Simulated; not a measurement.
```
CELL_PARAMETERS angstrom
5.45050 0.00000 0.00000
0.00000 0.00000 -5.45050
0.00000 5.45050 0.00000
ATOMIC_POSITIONS crystal
Ga 0.50000 0.50000 0.00000
Ga 0.00000 0.50000 0.50000
Ga 0.00000 0.00000 0.00000
Ga 0.50000 0.00000 0.50000
P 0.75000 0.75000 0.25000
P 0.25000 0.75000 0.75000
P 0.25000 0.25000 0.25000
P 0.75000 0.25000 0.75000
```

Space group F-43m.

These are results of an electronic-structure code, Kohn-Sham DFT of a periodic cell, r2SCAN, built-in PAW, not measurements.

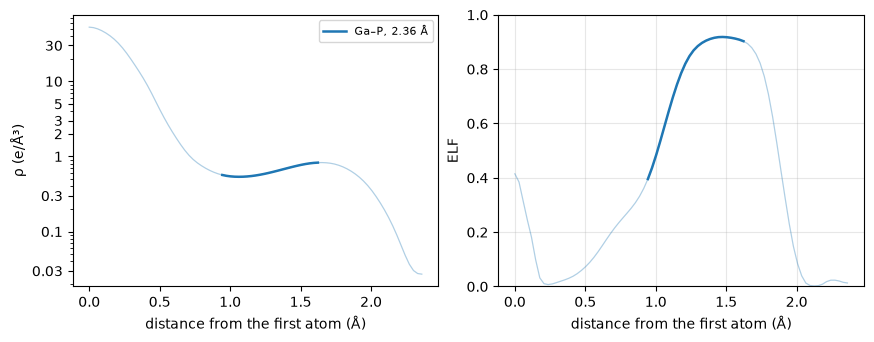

GaP. Valence electron density and electron localisation function along straight lines between neighbouring atoms. Thin, pale parts lie inside the atomic spheres.

Core electrons are frozen (PAW), and the valence fields are smoothed inside the atomic spheres.

### What can be read from the curves?

Ga–P (2.36 Å): ρ at the midpoint is about 0.56 e/Å³; the ELF peaks at about 0.90 in the valence shell of P, 0.9 Å from its nucleus, and is about 0.80 at the midpoint.

A run of the r2SCAN single point behind this (2 atoms in its input) took 5.3 s of wall time on one thread of Intel Xeon at 2.3 GHz, with a peak memory of 0.48 GiB. The host was shared, and the program was a development build.
